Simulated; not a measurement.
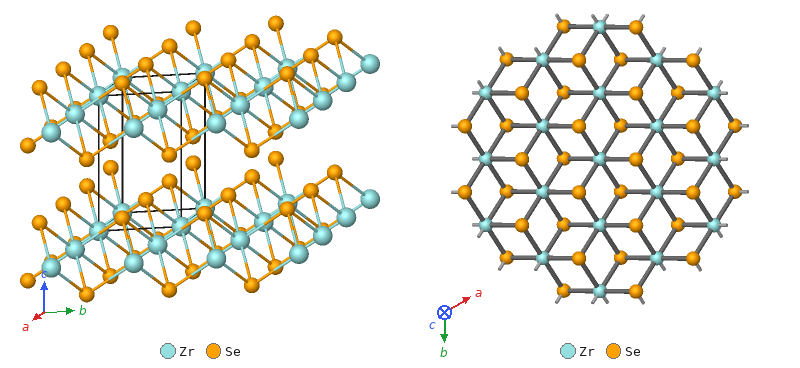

Left: the structure. Right: its underlying net. Nodes are coloured by element. One layer is drawn. Short stubs are edges that leave the cut-out.

System ZrSe2 (space group P-3m1, No. 164); source of the atomic positions: a calculation's input that goes back to an entry of the Crystallography Open Database (an earlier step may have relaxed or displaced it).

Bonds are taken as Se–Zr below 3 Å; no other contact counts. Atoms with one bond or none are removed and atoms with two bonds are replaced by edges, until no such atom is left.

The result is a binodal (3,6)-connected, two-periodic (layers) net: Se is a 3-connected node; Zr is a 6-connected node, in the ratio 2:1. It is the kgd net, known from the layers of CdI2 (1T type). The layers lie parallel to (001).

| node | links | point symbol | coordination sequence |
| --- | --- | --- | --- |
| Se | 3 | 4³ | 3 12 9 24 15 36 |
| Zr | 6 | 4⁶·6⁶·8³ | 6 6 18 12 30 18 |

Run time: the run behind this (3 atoms in its input) took 1.8 min of wall time on one NVIDIA H100 GPU, with 2 threads of AMD EPYC 7R13 (Zen 3). The host was shared, and the program was a development build.
